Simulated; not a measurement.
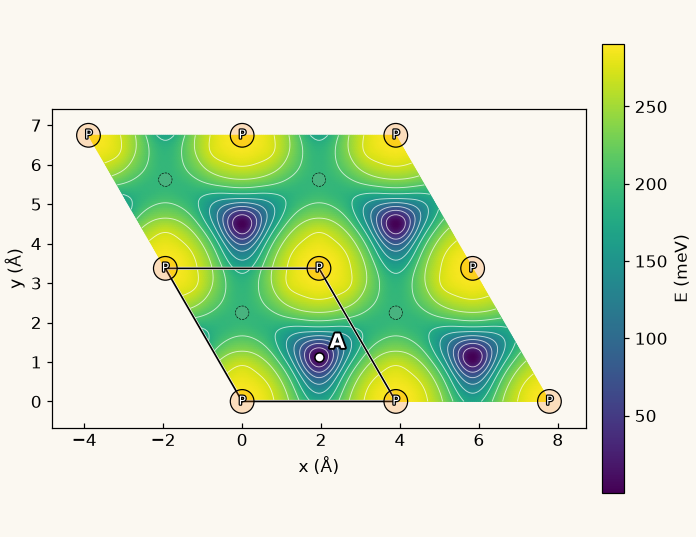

Mg on an AlP(111) slab cut from the F-43m phase, its upper half relaxed before the scan (16 atoms of substrate and one adsorbate in a 2 × 2 cell). Mg is moved over the surface cell; relaxed at each place: the height of the adsorbate's atoms; substrate rigid; the origin of the map has the adsorbate above P9. Places are given modulo a cell vector. The map is drawn in real space over the plane of the surface. The grid has 6 × 6 points; 10 points were computed and 26 follow by symmetry. Places are given in fractions of the 1 × 1 surface cell. Energies: meV, counted from the lowest grid point. Computed with an electronic-structure code, DFT PBE, scalar-relativistic, plane waves, PAW. Settings: cutoff 420 eV, k-mesh 6×6×1, gaussian smearing 0.05 eV, no spin polarisation.

The picture shows a smooth colour map with a few white contour lines, labelled circles for the atoms of the top layer and small ones for the second layer, the outline of one cell of the 2 × 2 shown, the point A. Between grid points the surface is interpolated.

**Find the lowest pass out of the well at A.**

The easiest path leads from the well at a threefold hollow, (4/6, 2/6) of the cell vectors to its copy one period on. Its highest point lies about 192 meV above the bottom of the first well on the interpolated surface, at about (0.37, 0.74) of the cell vectors. This is the barrier on the constrained surface; relaxing the other coordinates would change it.

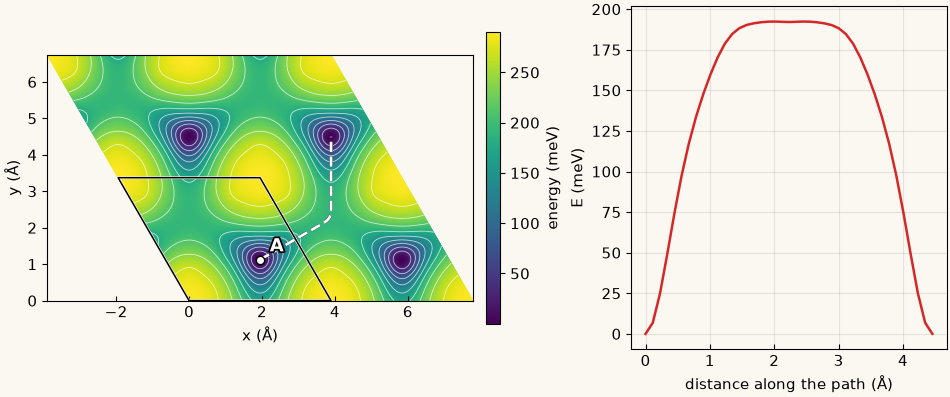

The picture shows a smooth colour map with a few white contour lines, a line along the lowest path, the outline of one cell of the 2 × 2 shown, the energy along the path at the right. Between grid points the surface is interpolated.

PAW datasets: the set soft_1.

The run behind this (17 atoms in its input) needed 45 min of wall time on one thread of Arm Neoverse V1. Command: `dft run input.yaml --threads 1 --pin off --max-ram 3072MiB --backend cpu --events-out ev --progress --plain --runs-dir out`. The host was shared, so the time is rough. The program was a development build.
